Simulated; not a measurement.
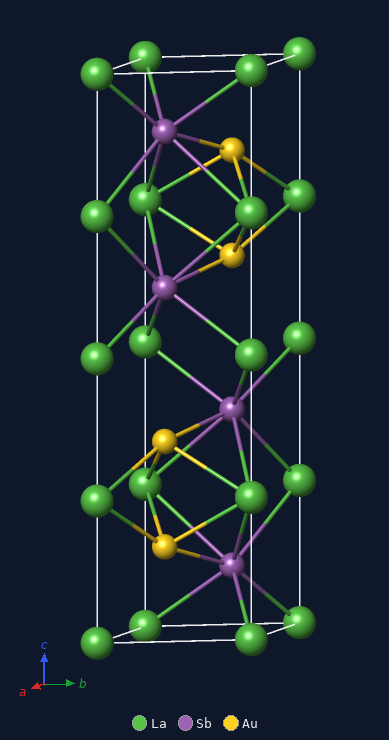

We look at a ball-and-stick model of the crystal slightly off an axis. The box is the conventional unit cell; atoms on or close to its faces, edges and corners are drawn wherever they repeat.

Connected in the drawing: Au–La up to 3.68 Å, Au–Sb up to 3.52 Å, La–Sb up to 4.31 Å (cut-off distances).

What ratio of elements does the structure have?

Answer. LaSbAu. The cell holds 4 La, 4 Sb, 4 Au, counting shared atoms by their share.

To which lattice type does it belong?

Answer. Primitive hexagonal.

Which space group does it belong to?

Answer. P6_3/mmc (No. 194), with La on 2a, La on 2b, Sb on 4f and Au on 4f.

Is the bonded network molecular, chain-like, layered or three-dimensional?

Answer. The bonds build a three-dimensional framework.

Origin of the cell: a structure based on an entry of the Crystallography Open Database, with elements exchanged, so it need not be a known form of the compound. Earlier steps of the study may have refined or changed the cell and positions. The program was used for an electronic-structure calculation on it.

Run time: the PBE single point behind this (12 atoms in its input) took 2.5 s of wall time on 8 threads of Arm Neoverse V1, with a peak memory of 1.4 GiB. Command: `dft run input.yaml --threads 8 --pin off --max-ram 14336MiB --backend cpu --events-out ev --progress --plain --runs-dir out`. The host was shared, and the program was a development build.
